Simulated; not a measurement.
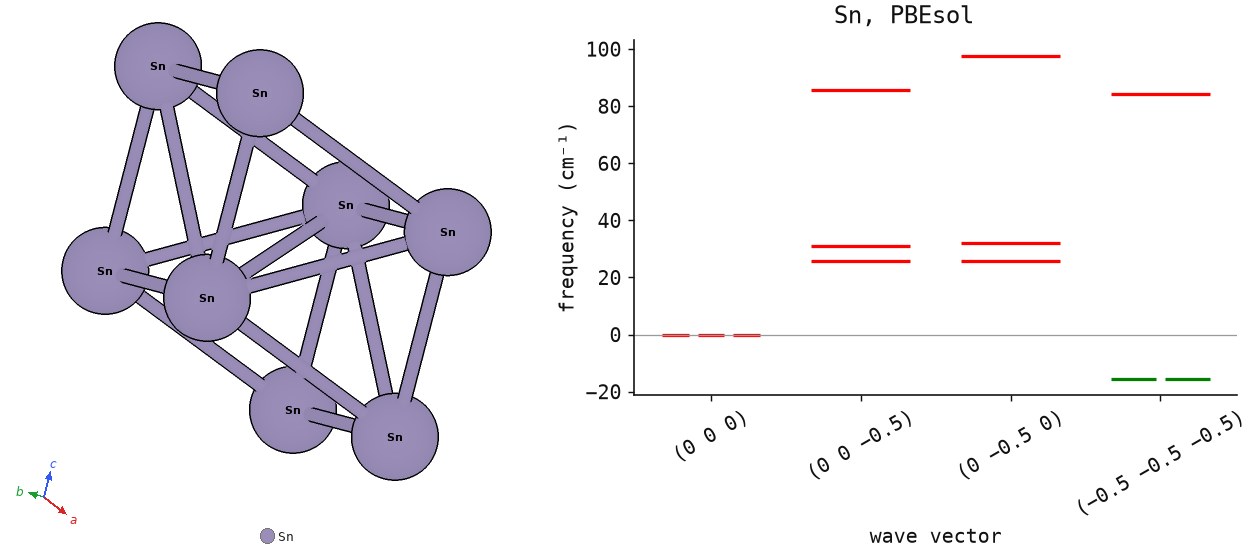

Method: harmonic phonon frequencies at the irreducible points of a q mesh with atoms at rest in the given cell, q in fractions of the reciprocal cell vectors, no long-range term at q = 0, imaginary frequencies are negative, the first points where there are many; plane waves with PAW datasets. Level: PBEsol, no spin polarisation.

wave cutoff 420 eV; k mesh 20×20×20; occupations Fermi–Dirac; smearing width 0.15 eV; volume relative to the relaxed cell 1.02; phonon method linear response; q mesh 2×2×2.

Structure:
```
CELL_PARAMETERS angstrom
-1.66349 1.66349 2.44432
1.66349 -1.66349 2.44432
1.66349 1.66349 -2.44432
ATOMIC_POSITIONS crystal
Sn 0.00000 0.00000 0.00000
```

Phonon frequencies at several wave vectors (in fractions of the reciprocal vectors of the given cell) for Sn, space group I4/mmm (No. 139). Imaginary frequencies are drawn as negative. The cell is drawn beside the plot.

Two modes are imaginary at (−0.5 −0.5 −0.5), the softest at 15.4i cm⁻¹, so the structure is dynamically unstable. The highest mode among the wave vectors computed lies at 97.6 cm⁻¹, at (0 −0.5 0).

Limits of the calculation: levels loosely converged; metal sensitive to the k mesh; vibrations at or below zero.

Cost: the PBEsol phonon run behind this took 4.3 min (wall time) on one thread of Intel Xeon Platinum 8488C (Sapphire Rapids), with a peak memory of 1.8 GiB. The command was `dft run input.yaml --threads 1 --pin off --max-ram 3072MiB --backend cpu --events-out ev --progress --plain --runs-dir out`. The host was shared with other jobs. The program was a development build.
